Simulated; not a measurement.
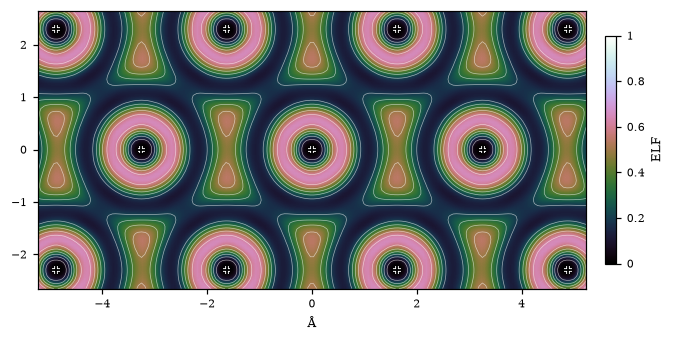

The ELF on a plane through atoms (crosses mark nuclei in the plane).

Computed with DFT PBE, scalar-relativistic, plane waves, PAW.

Candidates:
A. Ti, a = 3.26 Å, b = 3.26 Å, c = 3.26 Å, α = 90.00°, β = 90.00°, γ = 90.00°. Space group Im-3m; computed without spin polarisation.
B. Zn₁₅GaO₁₆ (cell charge −1, with a compensating background) (cell with a defect), a = 8.00 Å, b = 8.00 Å, c = 8.00 Å, α = 109.47°, β = 109.47°, γ = 109.47°. 

**Which system is this?**

Candidate A: Ti on the (110) plane of the conventional cell, which holds Ti. Ti–Ti (2.82 Å): the ELF is about 0.15 at the midpoint (no shared electron pair shows on this line).

Cost: of two timed runs behind this, the shorter took 6.7 s of wall time and the longer 23 s, on 2 to 4 threads of Arm Neoverse V1. The hosts were shared with other jobs. The program was a development build.
